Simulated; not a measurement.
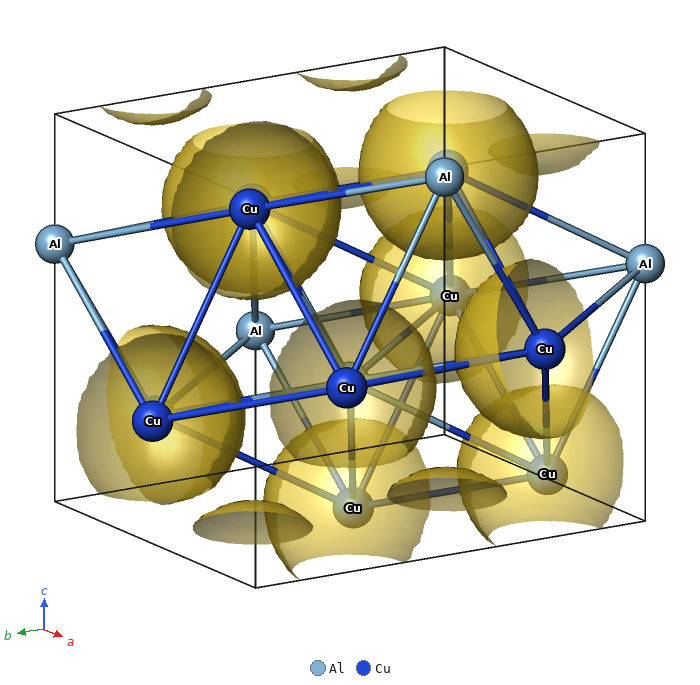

Figure 1: AlCu$_{3}$. Isosurface of the valence electron density at 0.4 e/Å³ (yellow), seen at an oblique angle. Sticks mark near contacts.

Space group Pmmn; a cell that goes back to a database of computed crystals (as listed there, or changed since), not necessarily the ambient phase; computed without spin polarisation.

The calculation used DFT PBEsol, scalar-relativistic, plane waves, PAW.

Q: Which contacts does the surface bridge?

A: At this value the density breaks into separate islands; it holds about 85 % of the electrons treated as valence (semicore included). It bridges none of the near contacts. It is pinched off along the sampled Cu–Cu (2.55 Å), Al–Cu (2.56 Å) and Cu–Cu (2.59 Å) contacts. On the grid the lowest density along these lines, outside the cores, is 0.28 e/Å³ (Cu–Cu, 2.55 Å), 0.22 e/Å³ (Al–Cu, 2.56 Å) and 0.28 e/Å³ (Cu–Cu, 2.59 Å).

Q: Metal or insulator at this level of theory?

A: It is gapless in this calculation (a metal or semimetal).

Run time: a run of the PBEsol cell relaxation behind this (8 atoms in its input) took 1.8 min of wall time on 2 threads of Intel Xeon Platinum 8375C (Ice Lake), with a peak memory of 0.91 GiB. The host was shared, and the program was a development build.
